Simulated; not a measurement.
YTe. A set of calculations on one system.

Space group Fm-3m; the calculation finds a residual pressure of about 3 GPa at this fixed cell.

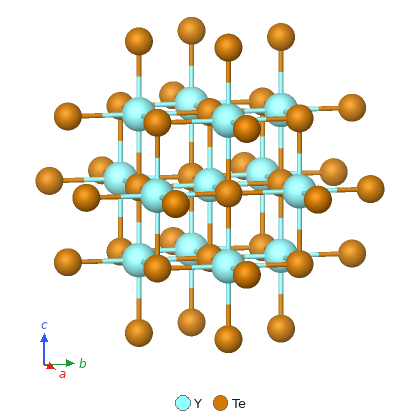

The conventional cell.

```xyz
8
Lattice="6.0800 0.0000 0.0000 0.0000 6.0800 0.0000 0.0000 0.0000 6.0800" Properties=species:S:1:pos:R:3 pbc="T T T"
Y     3.0400    0.0000    0.0000
Y     0.0000    3.0400    0.0000
Y     0.0000    0.0000    3.0400
Y     3.0400    3.0400    3.0400
Te    0.0000    0.0000    0.0000
Te    3.0400    3.0400    0.0000
Te    3.0400    0.0000    3.0400
Te    0.0000    3.0400    3.0400
```

Computed with DFT PBE, scalar-relativistic, plane waves, PAW.

Core electrons are frozen (PAW), so the maps are meaningful between the atoms, not at the nuclei.

### 1. Bonding charge

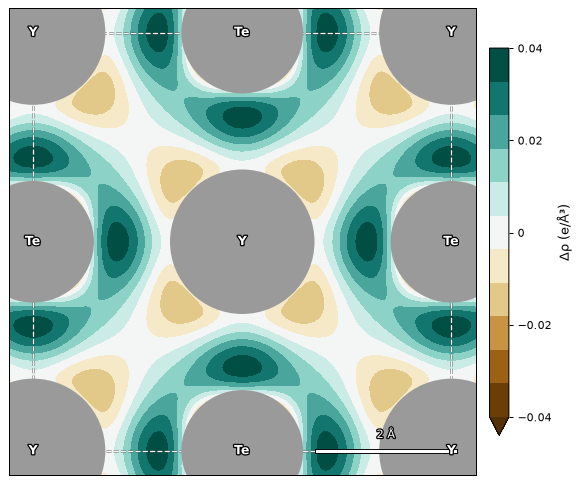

Density of the crystal less the sum of free-atom densities: a map on the (001) plane of the conventional cell, with grey discs over the atomic cores. Cores are masked to 1.0 Å (Y) and 0.9 Å (Te).

Read the map: where is density gained and where lost?

Answer. Te–Y (3.04 Å): Δρ is +0.03 e/Å³ at the midpoint.
Over the whole cell, outside the masked cores, the largest gain, 0.04 e/Å³, lies 1.3 Å from a tellurium nucleus and 1.8 Å from an yttrium one, and the largest loss, 0.02 e/Å³, lies 1.3 Å from an yttrium nucleus.
In all about 0.15 e an atom is rearranged against the free atoms.
Bader charges: Y +1.52 and Te −1.52 e.

### 2. States by energy

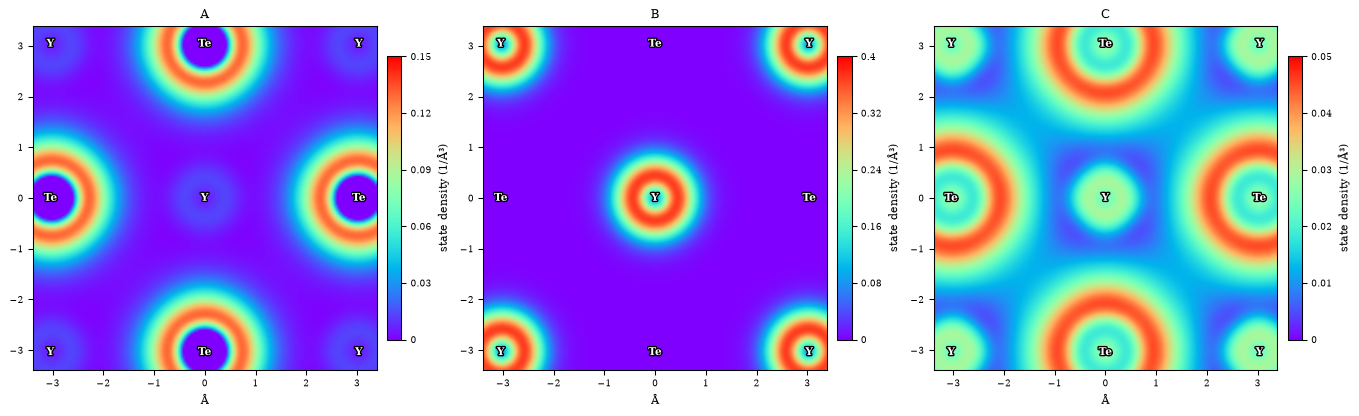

YTe: densities of the states in three energy windows, on the (100) plane of the conventional cell.

The windows, about the Fermi level, are −23.92 to −23.71 eV, −13.3 to −12.1 eV and −6.4 to −4.2 eV. Which panel shows which?

Answer. Panel A: −13.3 to −12.1 eV, a separate group of bands (semicore or deep states), mainly Te 5s (80 %), Y 4d (10 %) and Y 5s (10 %).
Panel B: −23.92 to −23.71 eV, a separate group of bands (semicore or deep states), mainly Y 4p (over 95 %).
Panel C: −6.4 to −4.2 eV, the lower third of the occupied valence band, mainly Te 5p (70 %), Y 4d (20 %) and Y 5s (10 %).
The characters are Löwdin shares on a minimal set of atomic orbitals.

### 3. Taking out a sublattice

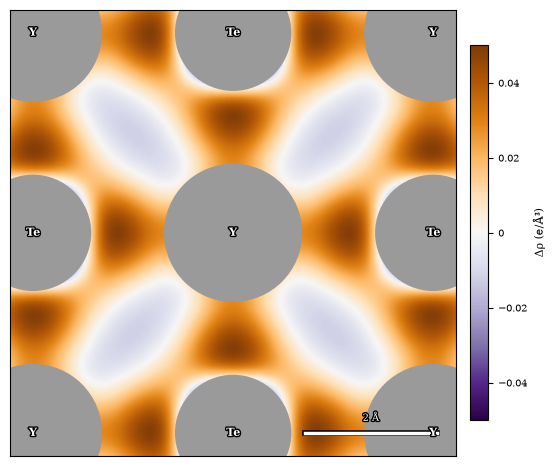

Density of the crystal less the densities of its Y sublattice and of the rest (Te), each computed alone with the atoms in place (the rest with spin, the Y sublattice without): a map on the (010) plane of the conventional cell, with grey discs over the atomic cores. Cores are masked to 1.0 Å (Y) and 0.9 Å (Te).

Which way does charge flow, and where does it go?

Answer. Over the whole cell, outside the masked cores, the largest gain, 0.05 e/Å³, lies 1.3 Å from a tellurium nucleus and 1.8 Å from an yttrium one, and the largest loss, 0.03 e/Å³, lies 2.6 Å from an yttrium nucleus and 2.6 Å from a tellurium one.
- About 0.4 e is rearranged for each Y atom.
- By Bader's partition Y carries +1.52 e, so it gives electrons to the rest.

What is E(crystal) − E(Y sublattice) − E(rest) for each Y atom?

Answer. E(crystal) − E(Y sublattice) − E(rest) is −5.1 eV for each Y atom (negative: bound). The references are the frozen sublattices, not the elements, so this isn't a formation energy. A moment in a sublattice run without spin would make it less negative.

### 4. Change of volume

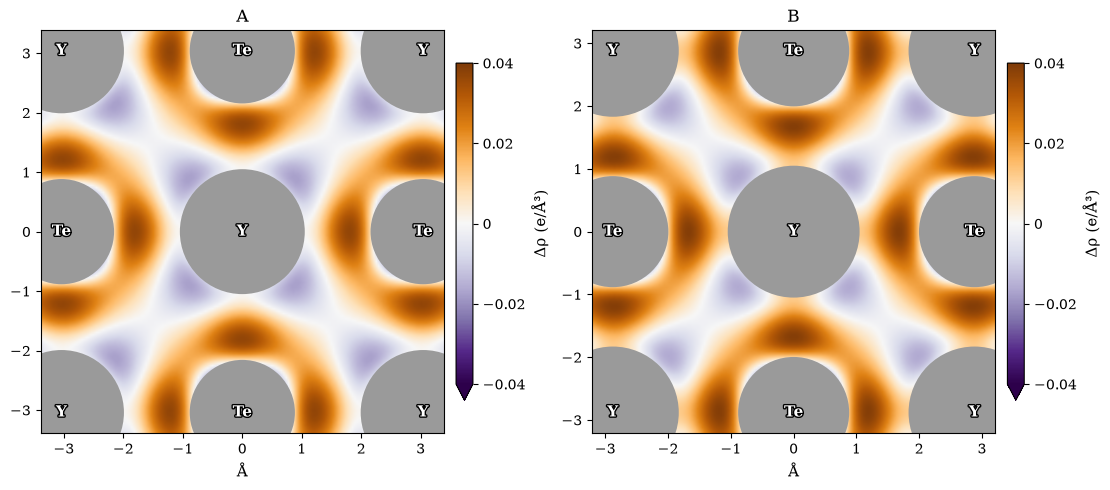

YTe: deformation density on the (001) plane of the conventional cell at two volumes, with the same fractional coordinates and one colour scale. Grey discs cover the cores.

How do the two volumes compare, and how does the bonding charge respond?

Answer. A is the larger cell: B has 85 % of the volume of A. From A to B, Te–Y goes from 3.04 to 2.88 Å, and Δρ at its midpoint from +0.025 to +0.030 e/Å³. The pressure is 3 GPa in A and 20 GPa in B. Bader charges in A: Y +1.52 and Te −1.52 e; in B: Y +1.44 and Te −1.44 e. The rearranged charge is 0.15 e an atom in A and 0.14 e in B.

### 5. Putting it together

Charge passes from Y (Pauling electronegativity 1.22) to Te (2.10), the direction that the scale predicts; the Bader charges fall short of whole formal charges, as they usually do. The two pressures give a mean stiffness −ΔP/Δln V of about 104 GPa over this range, with the atoms held at their fractional positions.

Run times: 15 s (base cell), 3.5 s (state densities), 12 s (the rest), 4.3 s (sublattice Y) and 17 s (scaled cell), on 1 thread of Arm Neoverse N1, with other jobs on the host.
